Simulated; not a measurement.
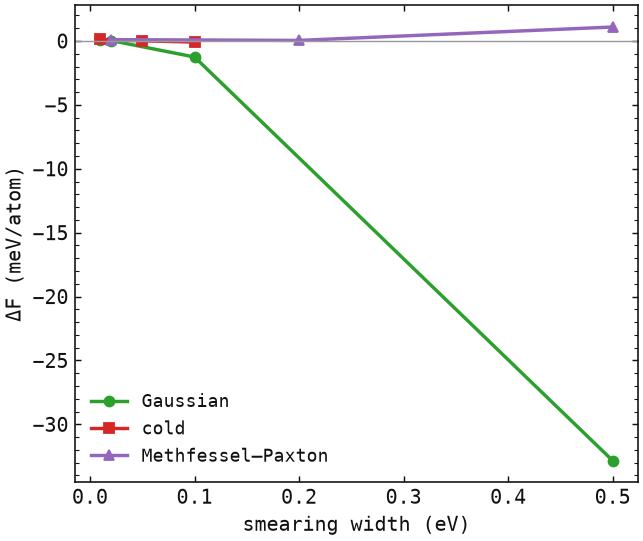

Free energy against smearing width for several smearing schemes.
The run: Ta₂Si (I4/mcm, 6 atoms in the cell), by DFT r2SCAN, scalar-relativistic, plane waves, PAW; cutoff 500 eV, 10×10×10 k-mesh.
ΔF is counted from the tetrahedron result.

Q: How far does each scheme shift the free energy at its largest width?

A: Gaussian smearing: −33 meV/atom at 0.5 eV. Cold smearing: within 1 meV/atom of zero at 0.1 eV. Methfessel–Paxton smearing: 1.1 meV/atom at 0.5 eV. Plain smearing lowers the free energy by a term of second order in the width; Methfessel–Paxton and cold smearing are built to cancel that term.

Run times: 11 timed runs behind this (r2SCAN single point) took 48 to 96 s of wall time each (median 65 s), on one thread of Intel Xeon at 2.5 GHz (Skylake/Cascade Lake). Shared hosts; development build.
